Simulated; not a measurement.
Start from this file.

```cif
data_structure
_symmetry_space_group_name_H-M 'P 1'
_symmetry_Int_Tables_number 1
_cell_length_a 3.8313
_cell_length_b 3.8313
_cell_length_c 6.8392
_cell_angle_alpha 90.000
_cell_angle_beta 90.000
_cell_angle_gamma 120.000
_cell_volume 86.94
loop_
_atom_site_label
_atom_site_type_symbol
_atom_site_fract_x
_atom_site_fract_y
_atom_site_fract_z
_atom_site_occupancy
Si1 Si 0.33333 0.66667 0.06301 1
Si2 Si 0.66667 0.33333 0.56301 1
Si3 Si 0.33333 0.66667 0.43699 1
Si4 Si 0.66667 0.33333 0.93699 1
```

Question: Say what kind of structure these coordinates give.

Answer: The element is silicon. The symmetry is that of P6_3/mmc (No. 194), on a primitive hexagonal lattice. The cell holds four atoms. The numbers of neighbours within bonding distance are Si 4.

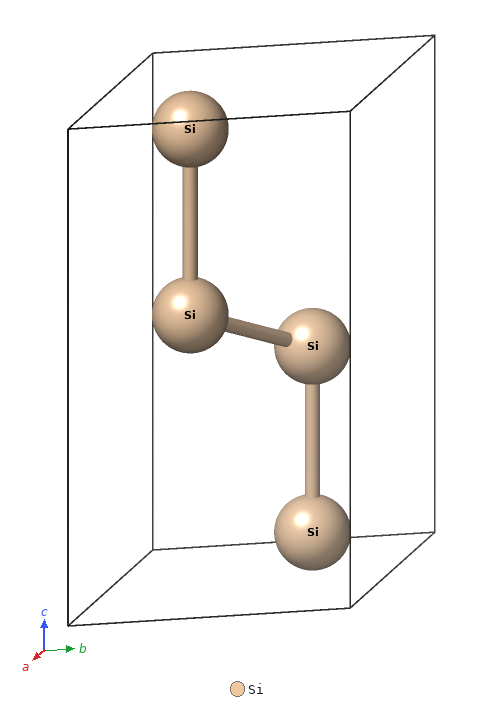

Structure drawing (ball-and-stick), viewed slightly off an axis. The frame is the conventional unit cell; atoms at its boundary are shown with their periodic copies.

The cell started as a structure listed in the Materials Project. The cell was then strained or its atoms displaced on purpose. It was run through an electronic-structure code as a DFT input.

At this level of theory the cell isn't at rest (stretched, at -6 GPa), so its distances can differ from those at equilibrium, the more so the softer the solid.

The PBEsol single point behind this (4 atoms in its input) took 5.5 s on one thread of AMD EPYC 7R43 (Zen 3), with a peak memory of 0.41 GiB. Command: `dft run input.yaml --threads 1 --pin off --max-ram 2560MiB --backend cpu --events-out ev --progress --plain --runs-dir out`. The host was shared with other jobs. The program was a development build.
